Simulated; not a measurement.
## GaN: geometry relaxation

The run: geometry relaxation of GaN (F-43m, 2 atoms in the cell). Method and program: DFT PBEsol, scalar-relativistic, plane waves, PAW, no spin polarisation.

The structure derives from a Materials Project entry.

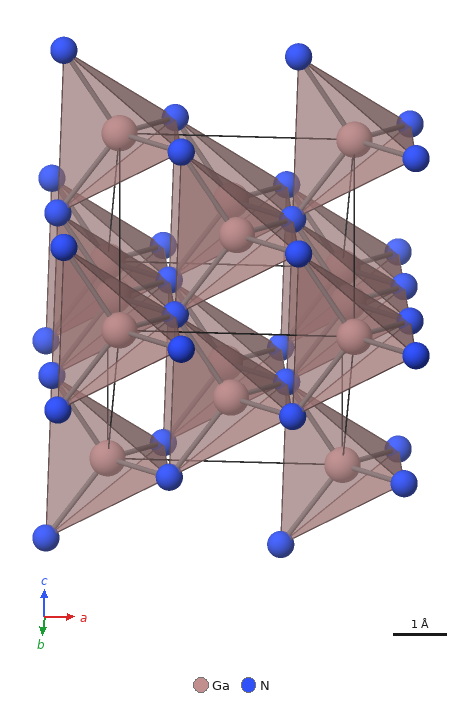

Fig. 1: The input geometry (polyhedral view of the cell 4 times as large as that of the calculation, set on its symmetry axes, seen at an oblique angle; polyhedra are completed across the faces of the cell).

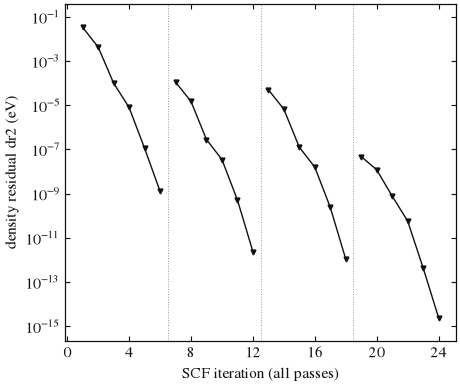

Fig. 2: Convergence of the self-consistent field: density residual dr2 against the SCF iteration. The dotted lines part the SCF passes of the relaxation: geometry steps, rejected trials and re-solves on a re-selected basis. The passes take 6, 6, 6 and 6 iterations.

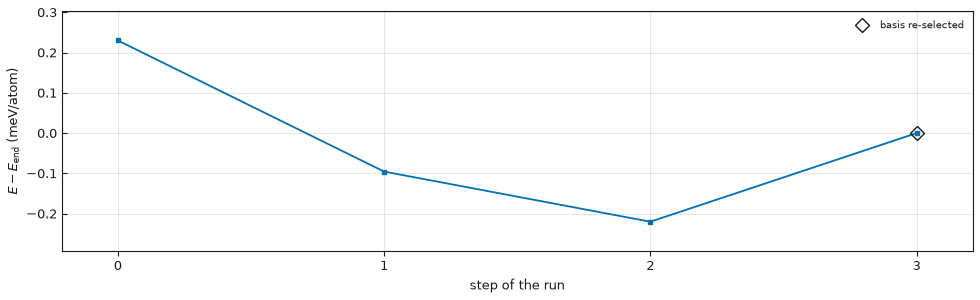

Fig. 3: Progress of the relaxation, step by step (the first geometry is step 0 here and step 1 in the log). Over 2 geometry steps the energy falls by 0.5 meV per atom. All forces vanish by symmetry, so only the cell relaxes. Pressure: −1.11 GPa at the start and −0.02 GPa at the end. The atoms keep their places relative to the cell (all moves are under 0.005 Å). Cell: a = b = c 4.507 → 4.498 Å (−0.2 %). Volume −0.6 %. The space group stays F-43m (No. 216). A last SCF at the same geometry on a re-selected plane-wave basis shifts the energy by +0.2 meV per atom.

These pictures come from the run below.

Input file:
```yaml
crystal:
  lattice:
    - [0.0, 2.2535006075, 2.2535006075]
    - [2.2535006075, 0.0, 2.2535006075]
    - [2.2535006075, 2.2535006075, 0.0]
  atoms:
    - { symbol: Ga, position: [0.0, 0.0, 0.0] }
    - { symbol: "N", position: [0.75, 0.75, 0.75] }
basis:
  ecutwfc: 420
kpoints:
  mp_grid: { grid: [10, 10, 10] }
hamiltonian:
  xc: pbesol
scf:
  occupations: { method: gaussian, width: 0.02 }
output:
  forces: true
  stress: true
  eigenvalues: true
relax:
  adjacent_minimum: "off"
  f_tol: 0.005
  max_steps: 80
  cell: { stress_tol: 0.05 }
```

Run as:
```bash
dft run input.yaml --threads 1 --pin off --max-ram 2560MiB --backend cpu --events-out ev --progress --plain --runs-dir out
```

Log:
```
Engine: dft, x86_64-unknown-linux-gnu
Pseudopotentials: kind: paw
Pseudopotential: Ga, paw, valence charge 13, recommended cutoff 420 eV (normal), Ga.paw
Pseudopotential: N, paw, valence charge 5, recommended cutoff 420 eV (normal), N.paw
Functional definition: PBEsol
  exchange = pbesol_x
  correlation = pbesol_c
Crystal: 2 atoms, lattice volume = 22.888 Å³
Basis set: ecut = 420 eV, 459 PW (Γ), exchange–correlation on 48×48×48 points (8 copies of the dense FFT grid, shifted against one another)
Bands: 13, of which v1, the nominal top of the filled ones, is band 9 counted from 1 (8 counted from 0)
Symmetry: 24 space group operations
Space group: F-43m (ITA 216), of the structure as read, at distance tolerance 2.8e-5 Å
k-points: 47 of 1000 (time reversal used)
Non-local potential: Ga, projectors of the file, l = 0: 2, l = 1: 2, l = 2: 3, l = 3: 1
Non-local potential: N, projectors of the file, l = 0: 2, l = 1: 2, l = 2: 1
PAW form: soft (Blöchl's): semilocal exchange-correlation on the pseudo side does not see the compensation charge
PAW frozen core: Ga, regenerated for the run's functional, and the local potential with it (the file was generated under x = pbe(κ = 0.804, μ = 0.2195149727645171), c = pbe(β = 0.06672455060314922))
PAW frozen core: N, regenerated for the run's functional, and the local potential with it (the file was generated under x = pbe(κ = 0.804, μ = 0.2195149727645171), c = pbe(β = 0.06672455060314922))
PAW one-centre angular grid: Ga, 590 points (default); XC on 64 Gauss nodes
PAW one-centre angular grid: N, 110 points (default); XC on 64 Gauss nodes
Initial density: superposition of atomic densities (neutral atoms: chi_scale 0, normalization atom), corrected by the library's trained network
Initial wavefunctions: pseudopotential atomic-orbital guess
Functional: x = pbesol(κ = 0.804, μ = 0.12345679012345678), c = pbesol(β = 0.046)
SCF iter   1: F=—  HF=-4122.844166 eV  |F-HF|=—  |Δ(HF+E_count)|=         —  Δρ=1.23e-2  dr2=3.37e-2  ethr=1.77e-3  ⟨swp⟩=5.0  Hψ=3272  notcnv=0
preconditioner: auto → none  [insulator: Δε(μ)=1.570 eV  Ē_g=18.624 eV  σ=0.020 eV  W_gap=1.00  n_scr=8 (ndim 8)  ℏωp=32.9 eV  f_vac=0.001  D(μ)=0.00/eV (n_scr^D=0)  ε∞_Penn≈4.1]
SCF iter   2: F=—  HF=-4122.835734 eV  |F-HF|=—  |Δ(HF+E_count)|=   8.43e-3  Δρ=4.09e-3  dr2=4.34e-3  ethr=1.87e-4  ⟨swp⟩=2.0  Hψ=1171  notcnv=0
SCF iter   3: F=—  HF=-4122.834651 eV  |F-HF|=—  |Δ(HF+E_count)|=   1.08e-3  Δρ=1.03e-3  dr2=1.01e-4  ethr=2.41e-5  ⟨swp⟩=2.5  Hψ=1078  notcnv=0
SCF iter   4: F=—  HF=-4122.834565 eV  |F-HF|=—  |Δ(HF+E_count)|=   8.61e-5  Δρ=3.23e-4  dr2=7.99e-6  ethr=5.62e-7  ⟨swp⟩=2.1  Hψ=977  notcnv=0
SCF iter   5: F=—  HF=-4122.834565 eV  |F-HF|=—  |Δ(HF+E_count)|=   4.63e-7  Δρ=2.69e-5  dr2=1.14e-7  ethr=4.44e-8  ⟨swp⟩=2.0  Hψ=970  notcnv=0
SCF iter   6: F=-4122.834565 eV  HF=-4122.834565 eV  |F-HF|=5.19e-10  |Δ(HF+E_count)|=   1.89e-8  Δρ=3.81e-6  dr2=1.30e-9  ethr=5.56e-10  ⟨swp⟩=4.1  Hψ=1929  notcnv=0
SCF 1 converged in 6 iterations: F = -4122.834565 eV  dr2 = 1.30e-9
  greatest PAW one-centre occupation: 0.995 electrons in one spin orbital (limit 2), on the Ga atom at site 0 (counted from 0), in its partial waves of l = 2
relax step   1: F+E_penalty+E_count = -4122.83456517 eV  Δ(F+E_penalty+E_count) = +0.000e0 eV  max|allowed force component| = 2.498e-16 eV/Å  Δτ_max = 0.0000 Å  P = -1.109 GPa  Ω = 22.888 Å³  (6 SCF iters, dr2 threshold 1.00e-7 eV, accepted)
Crystal: 2 atoms, lattice volume = 22.808 Å³
Initial density: handed on by an earlier stage of this run
Initial wavefunctions: those handed on with the density
iter 1 solved again at ethr=6.28e-7 eV; its pass at ethr=3.10e-3 eV (dr2=1.13e-4 eV) is discarded
SCF iter   1: F=—  HF=-4122.835245 eV  |F-HF|=—  |Δ(HF+E_count)|=         —  Δρ=6.63e-4  dr2=1.13e-4  ethr=6.28e-7  ⟨swp⟩=1.6  Hψ=3469  notcnv=0
preconditioner: auto → none  [insulator: Δε(μ)=1.692 eV  Ē_g=18.684 eV  σ=0.020 eV  W_gap=1.00  n_scr=8 (ndim 8)  ℏωp=33.0 eV  f_vac=0.000  D(μ)=0.00/eV (n_scr^D=0)  ε∞_Penn≈4.1]
SCF iter   2: F=—  HF=-4122.835219 eV  |F-HF|=—  |Δ(HF+E_count)|=   2.54e-5  Δρ=2.26e-4  dr2=1.50e-5  ethr=6.27e-7  ⟨swp⟩=1.8  Hψ=768  notcnv=0
SCF iter   3: F=—  HF=-4122.835216 eV  |F-HF|=—  |Δ(HF+E_count)|=   3.12e-6  Δρ=4.85e-5  dr2=2.83e-7  ethr=8.32e-8  ⟨swp⟩=2.4  Hψ=873  notcnv=0
iter 4 did not close the SCF: its close was put off for the readings that it lacked (scf_convergence_deferred on its scf_iter line)
SCF iter   4: F=-4122.835216 eV  HF=-4122.835216 eV  |F-HF|=5.05e-9  |Δ(HF+E_count)|=   2.19e-7  Δρ=1.78e-5  dr2=3.52e-8  ethr=1.57e-9  ⟨swp⟩=2.1  Hψ=1000  notcnv=0
iter 5 did not close the SCF: its close was put off for the readings that it lacked (scf_convergence_deferred on its scf_iter line)
SCF iter   5: F=-4122.835216 eV  HF=-4122.835216 eV  |F-HF|=6.55e-11  |Δ(HF+E_count)|=   1.12e-8  Δρ=2.10e-6  dr2=5.23e-10  ethr=1.96e-10  ⟨swp⟩=2.1  Hψ=976  notcnv=0
SCF iter   6: F=-4122.835216 eV  HF=-4122.835216 eV  |F-HF|=2.73e-12  |Δ(HF+E_count)|=  2.47e-10  Δρ=1.49e-7  dr2=2.41e-12  ethr=2.91e-12  ⟨swp⟩=1.3  Hψ=1828  notcnv=0
SCF 2 converged in 6 iterations: F = -4122.835216 eV  dr2 = 2.41e-12
relax step   2: F+E_penalty+E_count = -4122.83521615 eV  Δ(F+E_penalty+E_count) = -6.510e-4 eV  max|allowed force component| = 5.551e-17 eV/Å  Δτ_max = 0.0000 Å  P = -0.445 GPa  Ω = 22.808 Å³  energy of the carried Pulay correction = +2.625e-4 eV  (6 SCF iters, dr2 threshold 2.00e-7 eV, accepted)
Crystal: 2 atoms, lattice volume = 22.754 Å³
iter 1 solved again at ethr=2.82e-7 eV; its pass at ethr=3.10e-3 eV (dr2=5.08e-5 eV) is discarded
SCF iter   1: F=—  HF=-4122.835477 eV  |F-HF|=—  |Δ(HF+E_count)|=         —  Δρ=4.45e-4  dr2=5.06e-5  ethr=2.82e-7  ⟨swp⟩=1.6  Hψ=3458  notcnv=0
preconditioner: auto → none  [insulator: Δε(μ)=1.705 eV  Ē_g=18.701 eV  σ=0.020 eV  W_gap=1.00  n_scr=8 (ndim 8)  ℏωp=33.0 eV  f_vac=0.000  D(μ)=0.00/eV (n_scr^D=0)  ε∞_Penn≈4.1]
SCF iter   2: F=—  HF=-4122.835466 eV  |F-HF|=—  |Δ(HF+E_count)|=   1.07e-5  Δρ=1.52e-4  dr2=6.71e-6  ethr=2.81e-7  ⟨swp⟩=1.8  Hψ=769  notcnv=0
SCF iter   3: F=—  HF=-4122.835465 eV  |F-HF|=—  |Δ(HF+E_count)|=   1.39e-6  Δρ=3.26e-5  dr2=1.27e-7  ethr=3.73e-8  ⟨swp⟩=2.4  Hψ=860  notcnv=0
iter 4 did not close the SCF: its close was put off for the readings that it lacked (scf_convergence_deferred on its scf_iter line)
SCF iter   4: F=-4122.835465 eV  HF=-4122.835465 eV  |F-HF|=2.37e-9  |Δ(HF+E_count)|=   9.71e-8  Δρ=1.20e-5  dr2=1.59e-8  ethr=7.06e-10  ⟨swp⟩=2.1  Hψ=1007  notcnv=0
iter 5 did not close the SCF: its close was put off for the readings that it lacked (scf_convergence_deferred on its scf_iter line)
SCF iter   5: F=-4122.835465 eV  HF=-4122.835465 eV  |F-HF|=3.37e-11  |Δ(HF+E_count)|=   4.76e-9  Δρ=1.42e-6  dr2=2.43e-10  ethr=8.81e-11  ⟨swp⟩=2.1  Hψ=978  notcnv=0
SCF iter   6: F=-4122.835465 eV  HF=-4122.835465 eV  |F-HF|=2.73e-12  |Δ(HF+E_count)|=  1.13e-10  Δρ=1.02e-7  dr2=1.10e-12  ethr=1.35e-12  ⟨swp⟩=1.0  Hψ=1810  notcnv=0
SCF 3 converged in 6 iterations: F = -4122.835465 eV  dr2 = 1.10e-12
relax step   3: F+E_penalty+E_count = -4122.83546496 eV  Δ(F+E_penalty+E_count) = -2.488e-4 eV  max|allowed force component| = 3.238e-17 eV/Å  Δτ_max = 0.0000 Å  P = +0.004 GPa  Ω = 22.754 Å³  energy of the carried Pulay correction = +4.378e-4 eV  (6 SCF iters, dr2 threshold 2.00e-7 eV, accepted)
Initial wavefunctions: pseudopotential atomic-orbital guess (no wavefunctions were taken with the density)
iter 1 solved again at ethr=1.71e-8 eV; its pass at ethr=3.10e-3 eV (dr2=3.09e-6 eV) is discarded
SCF iter   1: F=—  HF=-4122.835022 eV  |F-HF|=—  |Δ(HF+E_count)|=         —  Δρ=3.61e-5  dr2=4.79e-8  ethr=1.71e-8  ⟨swp⟩=3.1  Hψ=5015  notcnv=0
preconditioner: auto → none  [insulator: Δε(μ)=1.702 eV  Ē_g=18.701 eV  σ=0.020 eV  W_gap=1.00  n_scr=8 (ndim 8)  ℏωp=33.0 eV  f_vac=0.000  D(μ)=0.00/eV (n_scr^D=0)  ε∞_Penn≈4.1]
SCF iter   2: F=—  HF=-4122.835025 eV  |F-HF|=—  |Δ(HF+E_count)|=   3.23e-6  Δρ=1.81e-5  dr2=1.21e-8  ethr=2.66e-10  ⟨swp⟩=2.1  Hψ=960  notcnv=0
SCF iter   3: F=—  HF=-4122.835025 eV  |F-HF|=—  |Δ(HF+E_count)|=   2.19e-8  Δρ=3.37e-6  dr2=7.83e-10  ethr=6.72e-11  ⟨swp⟩=2.0  Hψ=1034  notcnv=0
SCF iter   4: F=—  HF=-4122.835025 eV  |F-HF|=—  |Δ(HF+E_count)|=  5.13e-10  Δρ=9.30e-7  dr2=5.81e-11  ethr=4.35e-12  ⟨swp⟩=2.0  Hψ=1034  notcnv=0
iter 5 did not close the SCF: its close was put off for the readings that it lacked (scf_convergence_deferred on its scf_iter line)
SCF iter   5: F=-4122.835025 eV  HF=-4122.835025 eV  |F-HF|=9.09e-13  |Δ(HF+E_count)|=  4.09e-11  Δρ=8.70e-8  dr2=4.44e-13  ethr=1.00e-12  ⟨swp⟩=1.9  Hψ=872  notcnv=0
SCF iter   6: F=-4122.835025 eV  HF=-4122.835025 eV  |F-HF|=1.82e-12  |Δ(HF+E_count)|=  9.09e-13  Δρ=6.96e-9  dr2=2.46e-15  ethr=1.00e-12  ⟨swp⟩=3.0  Hψ=2242  notcnv=0
SCF 4 converged in 6 iterations: F = -4122.835025 eV  dr2 = 2.46e-15
relax step   4: F+E_penalty+E_count = -4122.83502510 eV  Δ(F+E_penalty+E_count) = +4.399e-4 eV  max|allowed force component| = 3.932e-17 eV/Å  Δτ_max = 0.0000 Å  P = -0.020 GPa  Ω = 22.754 Å³  stress off target by 1.99e-2 GPa  SCF on the basis re-selected at this cell (its energy is not comparable with the rows above)  (6 SCF iters)
basis re-selected at this cell: Δ(F+E_penalty+E_count) = +4.399e-4 eV, ΔP = -0.024 GPa vs the last step (what re-selecting the basis moved, of the pressure what is left beyond the Pulay correction that the steps carried, after the strain that the cell walked since its last selection, with what the two solves' SCF thresholds leave and, on support functions, any second-order correction that the steps lacked; it is no measure of the basis error at this ecutwfc). This SCF's stress stands 1.99e-2 GPa from its target on what of the cell is left free (relax.cell.stress_tol is 5.00e-2 GPa) and its largest allowed force component is 3.93e-17 eV/Å (relax.f_tol is 5.00e-3 eV/Å): within both
SCF converged after 6 iterations
Free energy (F): -4122.835025 eV
Harris-Foulkes:  -4122.835025 eV  (|F-HF|=1.82e-12)
Internal energy: -4122.835025 eV  (E = F + TS)
E sigma→0 (E₀):  -4122.835025 eV
Fermi energy:    10.449673 eV
--- Per-component energies (eV) ---
  E_band       = -6.796664
  E_kinetic    = 246.672873
  E_local      = -1945.354599  (includes V_loc(G=0)·N_el)
  E_nonlocal   = 475.427673
  E_hartree    = 893.640426
  E_xc         = -127.706835
  E_vxc        = -133.880404  (∫ρ·V_xc dr)
  E_paw        = -2075.875475  (= ΣΔE_a)
  E_vpaw       = -436.943180  (= ΣTr[D̂ρ^β])
  E_aug_tail   = 0.000120  (compensation charges beyond the density's cutoff)
  E_ewald      = -1590.530283
  E_core_change = 0.891077  (= ΣΔE_core)
  E_smearing   = -0.000000  (= −TS)
  E_closure    = 0.000000  (closes the sum)
  Σ components = -4122.835025   (vs F -4122.835025, Δ=0.00e0)
--- Forces (eV/Å), atoms counted from 1 ---
  atom   1  Ga    -0.00000000    -0.00000000     0.00000000
  atom   2  N      0.00000000     0.00000000    -0.00000000
  max |Σ_I F_I| component: 1.27e-17 eV/Å
--- Stress (GPa, compression-positive) ---
       -0.019853      -0.000000      -0.000000
       -0.000000      -0.019853       0.000000
        0.000000       0.000000      -0.019853
  P = ⅓ Tr σ = -0.0199 GPa (-0.199 kbar)
--- Band table (eV; the first three rows and the last of 47) ---
  k-point 0: bands = ["-6.3768", "-3.8877", "-3.8877", "-3.8877", "-3.5616", "-3.5616", "9.5987", "9.5987", "9.5987", "11.3004", "19.8367", "19.8367", "19.8367"]
  k-point 1: bands = ["-6.2642", "-3.8738", "-3.8738", "-3.8493", "-3.5630", "-3.5630", "8.4878", "9.4905", "9.4905", "12.1614", "19.3342", "20.0025", "20.0025"]
  k-point 2: bands = ["-5.9807", "-3.8417", "-3.8417", "-3.6864", "-3.5619", "-3.5619", "6.6589", "9.2228", "9.2228", "13.2345", "18.5529", "20.2664", "20.2664"]
  k-point 46: bands = ["-5.2764", "-3.7469", "-3.6991", "-3.5648", "-3.5346", "-1.5745", "3.7769", "5.9347", "5.9558", "15.3285", "17.8015", "20.2650", "20.6469"]
--- Relaxed structure (3 steps of the walk, 3 accepted, 1 SCFs on fresh bases) ---
  F+E_penalty+E_count = -4122.83502510 eV   max|allowed force component| = 3.932e-17 eV/Å   (the final SCF, on the basis selected at the relaxed cell)
  cell:  # Å, volume = 22.7544 Å³
    - [-1.2738430082239067e-35, 2.2491150721120707, 2.2491150721120707]
    - [2.2491150721120707, 1.848664665684931e-33, 2.2491150721120707]
    - [2.2491150721120707, 2.2491150721120707, 2.5747551803725523e-33]
  atoms:
    - { symbol: Ga, position: [4.344415906250627e-34, -4.914175369365464e-34, -5.127835168033527e-34] }
    - { symbol: N, position: [0.7500000000000001, 0.7500000000000001, 0.7500000000000001] }
```

Trajectory as extended XYZ (Å, eV, eV/Å), 4 frames, from step=1 to step=4:
```
2
Lattice="0.0000 2.2535 2.2535 2.2535 0.0000 2.2535 2.2535 2.2535 0.0000" Properties=species:S:1:pos:R:3:forces:R:3 step=1 energy=-4122.83457 pressure_GPa=-1.11
Ga    0.0000    0.0000    0.0000    0.0000   0.0000   0.0000
N     3.3803    3.3803    3.3803    0.0000   0.0000   0.0000
2
Lattice="0.0000 2.2509 2.2509 2.2509 0.0000 2.2509 2.2509 2.2509 0.0000" Properties=species:S:1:pos:R:3:forces:R:3 step=2 energy=-4122.83522 pressure_GPa=-0.44
Ga    0.0000    0.0000    0.0000    0.0000   0.0000   0.0000
N     3.3763    3.3763    3.3763    0.0000   0.0000   0.0000
2
Lattice="0.0000 2.2491 2.2491 2.2491 0.0000 2.2491 2.2491 2.2491 0.0000" Properties=species:S:1:pos:R:3:forces:R:3 step=3 energy=-4122.83547 pressure_GPa=0.00
Ga    0.0000    0.0000    0.0000    0.0000   0.0000   0.0000
N     3.3737    3.3737    3.3737    0.0000   0.0000   0.0000
2
Lattice="0.0000 2.2491 2.2491 2.2491 0.0000 2.2491 2.2491 2.2491 0.0000" Properties=species:S:1:pos:R:3:forces:R:3 step=4 energy=-4122.83503 pressure_GPa=-0.02
Ga    0.0000    0.0000    0.0000    0.0000   0.0000   0.0000
N     3.3737    3.3737    3.3737    0.0000   0.0000   0.0000
```

Summary:

| quantity | value |
| --- | --- |
| outcome | converged |
| space group (tolerance 0.01 Å) | F-43m (216) |
| electrons treated | 18 |
| free energy | −4122.8350 eV |
| Fermi energy | 10.450 eV |
| gap on the k-point mesh | 1.70 eV |
| pressure | −0.02 GPa |
| final volume | 22.75 Å³ |
| largest force (length of the vector) at the end | under 0.001 eV/Å |
| final cell | a = 3.181 Å, b = 3.181 Å, c = 3.181 Å, α = 60.00°, β = 60.00°, γ = 60.00° |
| hardware | 1 thread of Intel Xeon @ 2.50GHz (Skylake/Cascade Lake), 32 GiB of memory available, shared host |
| wall time | 10 s |
| peak memory | 0.36 GiB |
